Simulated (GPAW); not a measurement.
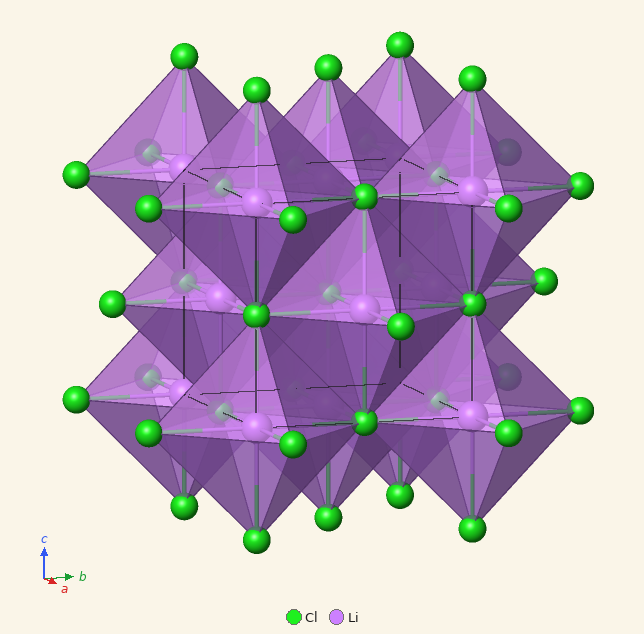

LiCl, rock salt (NaCl type), space group Fm-3m (No. 225), a = 5.130 Å, b = 5.130 Å, c = 5.130 Å, α = 90.00°, β = 90.00°, γ = 90.00°. Crystal structure, polyhedral style, seen slightly off an axis. One conventional unit cell is framed, with atoms on its boundary repeated. Some neighbours outside the box are added. This one geometry was run with four functionals. The cell is a structure as deposited in the Crystallography Open Database.

Alike in all runs: GPAW 26.7.0; potentials GPAW PAW data sets (gpaw-data 1.2.1); cutoff 800 eV; k mesh 7 × 7 × 7 on the run's cell of 2 atoms; occupations fermi-dirac, width 0.05 eV; no spin polarisation; no spin-orbit coupling. Four further levels, run on potentials with other valence shells, are left out.

| level | pressure (GPa) | gap (eV) |
| --- | --- | --- |
| r2SCAN | 0.0 | 7.23 |
| rSCAN | ? | ? |
| M06-L | 2.6 | 7.04 |
| revTPSS | -0.2 | 6.57 |

**Fill in the row of rSCAN.**

Pressure -0.2 GPa; gap 7.15 eV. That is level with revTPSS in pressure.

**Order the levels by the equilibrium volume that these pressures point to, smallest first.**

revTPSS and rSCAN (-0.2 GPa), r2SCAN (0.0 GPa), M06-L (2.6 GPa). A higher pressure at one volume points to a larger equilibrium volume, as long as the bulk moduli are alike; rows a few tenths of a GPa apart can't be told apart.

Gaps are the least found on the k-mesh or band path.

Caveat: rows whose functional differs from that of their potentials carry a shift in pressure and volume, which can reorder them.

Wall time of the runs with 2 atoms in the input: r2SCAN band structure, 90 s; revTPSS band structure, 1.9 min; M06-L band structure, 1.9 min; rSCAN band structure, 2.2 min. They ran on one thread of Arm Neoverse V1 or Arm Neoverse V2. This isn't a like-for-like benchmark. The hosts were shared with other jobs, which can slow a run.
